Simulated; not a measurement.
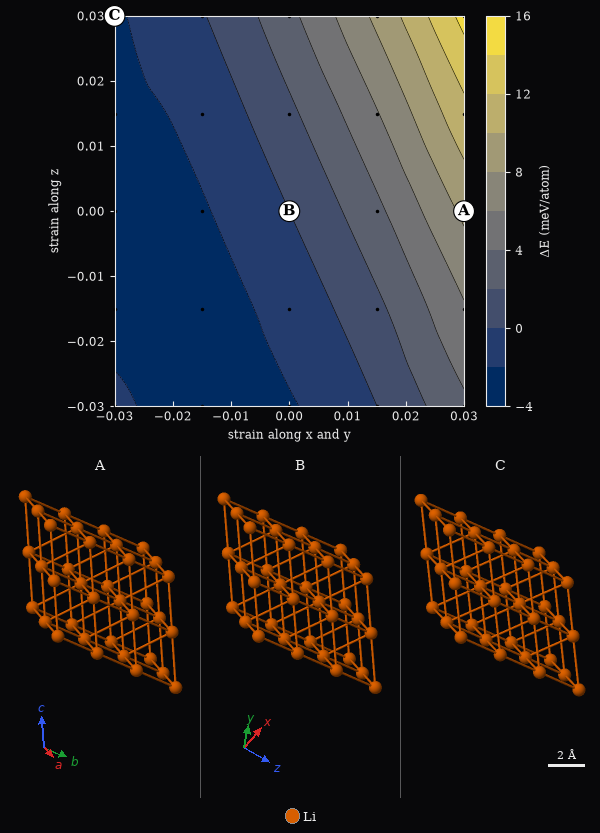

Energy scan for crystalline Li (Im-3m), in which the cell is strained equally along x and y and separately along z, with the atoms kept at their fractional coordinates. x, y and z are the Cartesian axes of the input. The map is interpolated between the computed points (dots). The lettered frames are marked on it. The picture is a ball-and-stick view of the cell of the calculation, repeated 2 × 3 × 2 with one cell outlined, seen slightly off an axis.

Level of theory: DFT PBE, scalar-relativistic, plane waves, PAW. Settings: plane-wave cutoff 420 eV; k-point mesh 20 × 20 × 20; occupations gaussian; smearing width 0.15 eV; no spin polarisation. Energies (free energies at the smearing named) are counted from the cell as listed in its source, which wasn't relaxed.

Question: What does the map show?

Answer: In pairs of (strain along x and y; strain along z): the lowest computed points lie at (−0.030, 0.000), (−0.030, 0.015), (−0.015, −0.030) (−2.8 meV/atom), the highest at (0.030, 0.030) (14.6 meV/atom). It lies on the edge of the grid, so the true minimum may be outside the range scanned. The pressure runs from −1.6 GPa at (0.030, 0.030) to 0.5 GPa at (−0.030, −0.030). The frames lie at A (0.030, 0.000): 8.4 meV/atom, B (0.000, 0.000): 0.0 meV/atom, C (−0.030, 0.030): −2.3 meV/atom.

Run times: 24 of the runs behind this (PBE single point) needed 2.2 to 7.5 s of wall time each (median 5.5 s), on one thread of Arm Neoverse V1. Launch command: `dft run input.yaml --threads 1 --pin off --max-ram 2560MiB --backend cpu --events-out ev --progress --plain --runs-dir out`. The hosts were shared, so the times are rough. The program was a development build.
